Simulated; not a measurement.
```xyz
6
Lattice="-1.5770 -2.7315 0.0000 3.1541 0.0000 0.0000 0.0000 0.0000 12.1428" Properties=species:S:1:pos:R:3 pbc="T T T"
W     1.5773   -0.9105    9.1062
W     0.0149   -1.8210    3.0365
S     1.4919   -0.9105    1.4617
S    -0.0423   -1.8210    7.5314
S     1.5760   -0.9105    4.6113
S     0.0416   -1.8210   10.6810
```

Space group P1; a cell that goes back to a database of computed crystals (as listed there, or changed since), not necessarily the ambient phase; not relaxed (largest force 1.2 eV/Å).

All numbers below come from DFT PBE+D3(BJ), scalar-relativistic, plane waves, PAW.

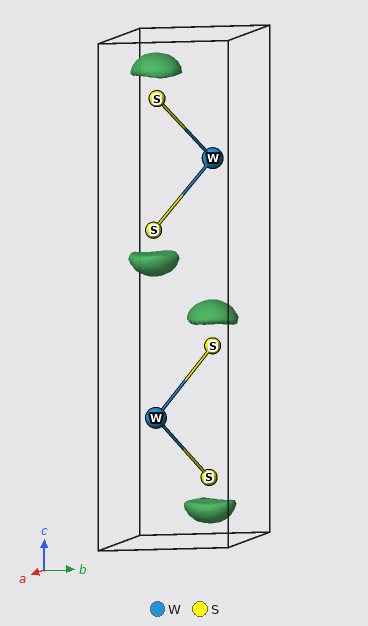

WS₂. Isosurface of the ELF at 0.9 (green), seen slightly off an axis. Only the valence region is drawn (cores and ρ < 0.01 e/Å³ removed). Sticks mark near contacts.

In a PAW calculation such maps are meaningful between the atoms, not at the nuclei.

What do the ELF domains correspond to?

Answer. The ELF exceeds this value in four lobes on S, pointing away from the bonds (lone pairs), counted in one cell of 6 atoms. Regions shared between cells count once. Profiles from the grid: W–S (2.34 Å): the ELF peaks at about 0.85 in the valence shell of S, 0.8 Å from its nucleus, and is about 0.50 at the midpoint. W–S (2.40 Å): the ELF peaks at about 0.85 in the valence shell of S, 0.8 Å from its nucleus, and is about 0.50 at the midpoint.

Metal or insulator at this level of theory?

Answer. It is gapped, with a Kohn–Sham gap of 0.86 eV on the k-point mesh, an upper bound to the gap of this method.

The PBE+D3(BJ) single point behind this (6 atoms in its input) took 16 s (wall time) on 2 threads of AMD EPYC 9R45 (Zen 5), with a peak memory of 0.94 GiB. The command was `dft run input.yaml --threads 2 --pin off --max-ram 4096MiB --backend cpu --events-out ev --progress --plain --runs-dir out`. The host was shared, so the time is rough. The program was a development build.
